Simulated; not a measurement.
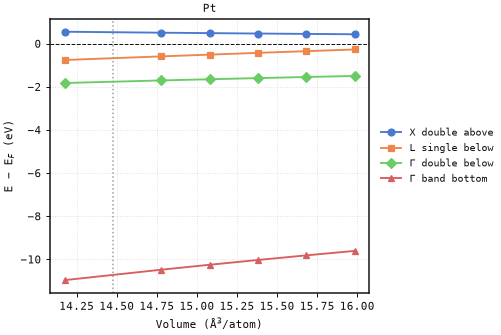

Levels at named k points against volume, from the Fermi level of each run. Each is named by its point, its degeneracy (spin aside) and its side of the Fermi level at the middle volume, where it is the nearest level on that side; the band bottom is the lowest valence level above the core-like shells. One run is left out (dotted line).

System: fcc Pt, space group Fm-3m (No. 225), 1 atom in the primitive cell. The cell is scaled at fixed shape and fractional positions; at the middle volume, cubic a = 3.922 Å. Method: PBE, built-in PAW, no spin polarisation, no spin-orbit coupling, 12×12×12 k mesh, 420 eV cutoff, Fermi-Dirac smearing of 0.05 eV.

| volume | X double above (eV) | L single below (eV) | Γ double below (eV) | Γ band bottom (eV) |
| --- | --- | --- | --- | --- |
| 14.18 Å³/atom | 0.55 | −0.77 | −1.83 | −10.97 |
| 14.78 Å³/atom | 0.50 | −0.60 | −1.71 | −10.49 |
| 15.08 Å³/atom | 0.48 | −0.52 | −1.66 | −10.26 |
| 15.38 Å³/atom | 0.46 | −0.43 | −1.60 | −10.04 |
| 15.68 Å³/atom | 0.45 | −0.35 | −1.55 | −9.82 |
| 15.98 Å³/atom | 0.43 | −0.28 | −1.50 | −9.62 |

> Estimate the levels at 14.48 Å³/atom.

Fits against the logarithm of the volume give +0.52 eV for X double above, −0.68 eV for L single below, −1.77 eV for Γ double below and −10.73 eV for Γ band bottom. The run gives +0.52, −0.68, −1.77 and −10.72 eV; the largest miss is under 0.01 eV.

> How does the occupied bandwidth scale with volume?

The Fermi level lies 10.97 eV above the band bottom at the smallest volume and 9.62 eV at the largest, a power law of about V^−1.10.

Spin-orbit coupling is left out, which matters for Pt. The Fermi level is that of this mesh and smearing. The pressure runs from 32 to −5 GPa along the series.

Run times: 7 timed runs behind this (PBE single point) took 0.74 to 1.2 s of wall time each (median 0.97 s), on one thread of Intel Xeon at 2.3 GHz. Launch command: `dft run input.yaml --threads 1 --pin off --max-ram 3584MiB --backend cpu --events-out ev --progress --plain --runs-dir out`. The hosts were shared, and the program was a development build.
